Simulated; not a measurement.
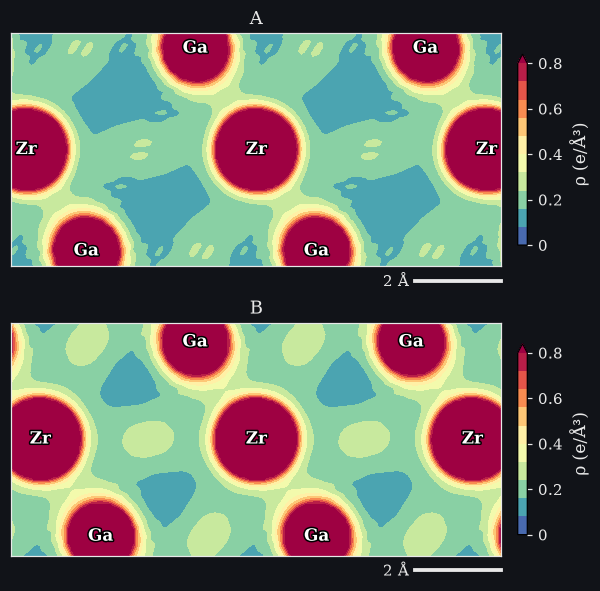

ZrGa3. The valence pseudo-density of two cells that differ in size and shape, on the (001) plane of each (indices in the axes of the calculation cell), at one length scale and on one colour scale: A has 17.3 Å³ an atom and B 15.1.

Method: DFT LDA, scalar-relativistic, plane waves, PAW.

The larger cell:

```xyz
4
Lattice="-1.9404 1.9404 4.5922 1.9404 -1.9404 4.5922 1.9404 1.9404 -4.5922" Properties=species:S:1:pos:R:3 pbc="T T T"
Zr    0.0000    0.0000    0.0000
Ga    0.0000    0.0000    4.5922
Ga    0.0000    1.9404    2.2961
Ga    1.9404    0.0000    2.2961
```

The smaller cell: a = 5.021 Å, b = 5.021 Å, c = 5.021 Å, α = 135.94°, β = 135.94°, γ = 64.07°.

Question: What does the compression do to the bonding and the properties?

Answer: From the larger cell to the smaller, Zr–Ga goes from 2.74 to 2.66 Å, and the density at its midpoint from 0.26 to 0.32 e/Å³; the pressure goes from −6 to 11 GPa.

Of two timed runs behind this (LDA single point; inputs of 4 atoms), the shorter took 48 s of wall time and the longer 60 s, on 2 threads of Intel Xeon at 2.5 GHz (Skylake/Cascade Lake). The hosts were shared with other jobs. The program was a development build.
